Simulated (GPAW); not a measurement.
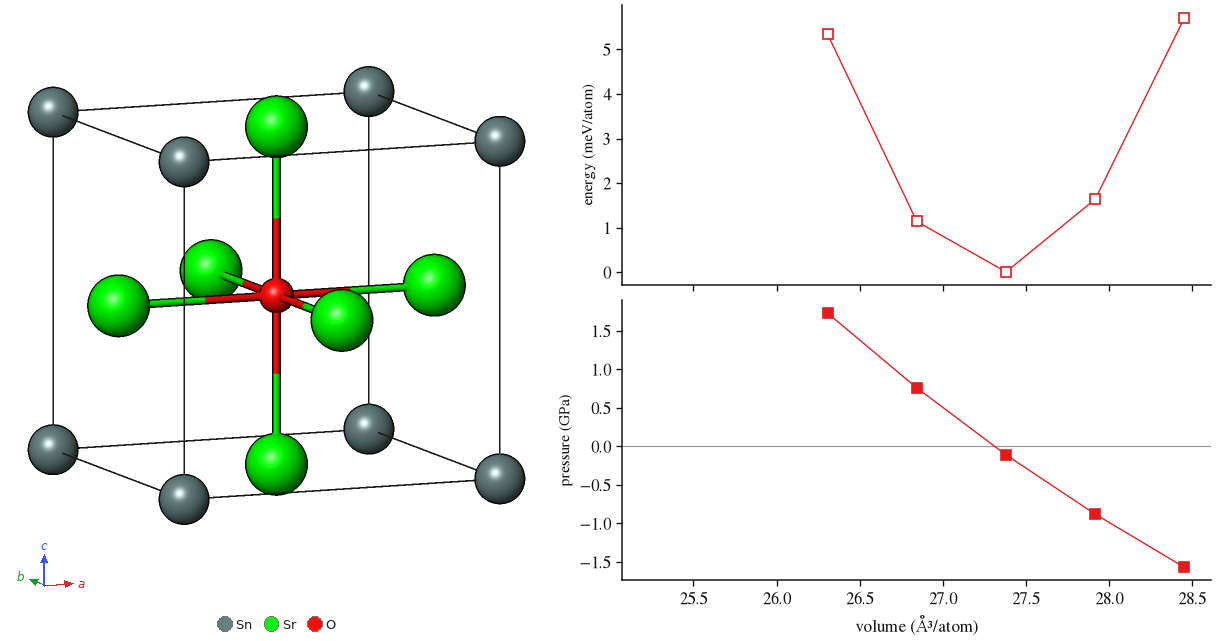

The picture above shows the energy and pressure against volume for Sr₃SnO, space group Pm-3m (No. 221). The conventional cell is drawn beside the plot.

Starting cell:
```xyz
5
Lattice="5.1200 0.0000 0.0000 0.0000 5.1200 0.0000 0.0000 0.0000 5.1200" Properties=species:S:1:pos:R:3 pbc="T T T"
Sn    0.0000    0.0000    0.0000
Sr    2.5600    2.5600    0.0000
Sr    2.5600    0.0000    2.5600
Sr    0.0000    2.5600    2.5600
O     2.5600    2.5600    2.5600
```

Computed with GPAW 26.7.0: PAW DFT in plane waves, on a grid or in atomic orbitals, no spin polarisation; energies at scaled volumes of the given cell, shape and fractions fixed, counted from the fit's minimum, third-order Birch-Murnaghan fit. Level: revPBE with D3.

| setting | value |
| --- | --- |
| k mesh | 4×4×4 |
| occupations | Fermi–Dirac |
| smearing width | 0.05 eV |
| potentials | GPAW PAW data sets (gpaw data 1.2.1) |
| wave cutoff | 800 eV |
| program settings | basis pw |

The points at volume 25.23 Å³/atom and 25.77 Å³/atom are left out of the plot. What values does the calculation give there?

| volume (Å³/atom) | energy (meV/atom) | pressure (GPa) |
| --- | --- | --- |
| 25.23 | 24.44 | 4.02 |
| 25.77 | 12.97 | 2.81 |

The revPBE+D3 equation of state behind this (5 atoms in its input) took 5.7 min of wall time on one thread of Arm Neoverse V2. The host was shared with other jobs, which can slow a run.
